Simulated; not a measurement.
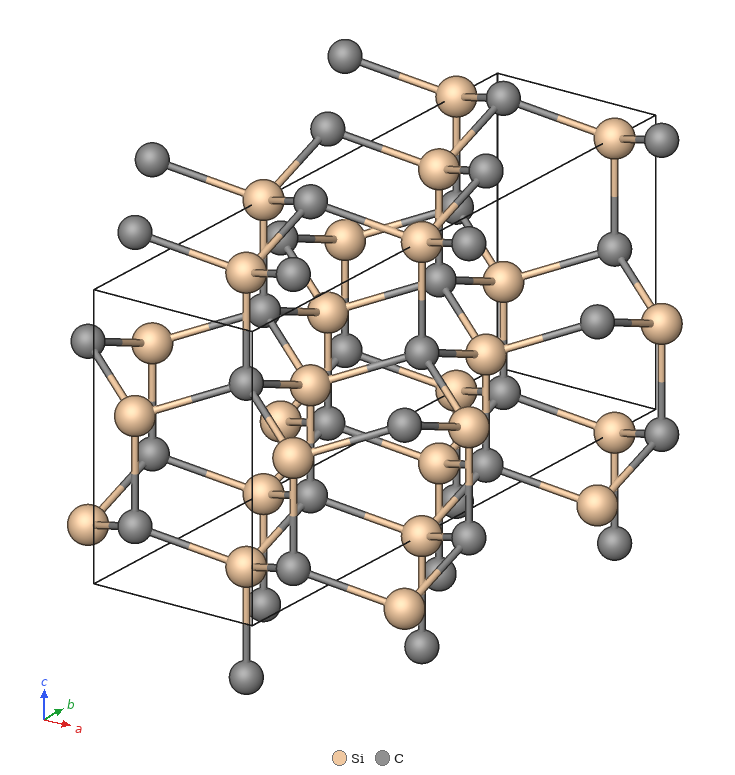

The image is a ball-and-stick drawing of a crystal, viewed from a general direction. Thin lines show the conventional unit cell, with boundary atoms drawn in all their periodic places. Periodic images bonded to atoms of the box are shown as well.

Give a description of the structure.

This is SiC. Space group: Pmc2_1 (No. 26). Lattice: primitive orthorhombic. The cell has 16 atoms, namely 8 Si, 8 C. The sticks give these coordination numbers: Si 3 to 4 (mean 3.8) and C 3 to 4 (mean 3.8). The contacts within bonding distance build SiC layers parallel to (010).

It goes back to a structure as deposited in the Crystallography Open Database. The crystal was then opened or pressed together across a cut. The program was used for an electronic-structure calculation on it.

At this level of theory the run's own cell isn't at rest (stretched, at -5 GPa and force components up to 1.5 eV/Å), so its distances can differ from those at equilibrium, the more so the softer the solid.

The PBE single point behind this (16 atoms in its input) needed 6.9 s of wall time on 2 threads of Intel Xeon 6975P-C (Granite Rapids), with a peak memory of 0.54 GiB. The host was shared, and the program was a development build.
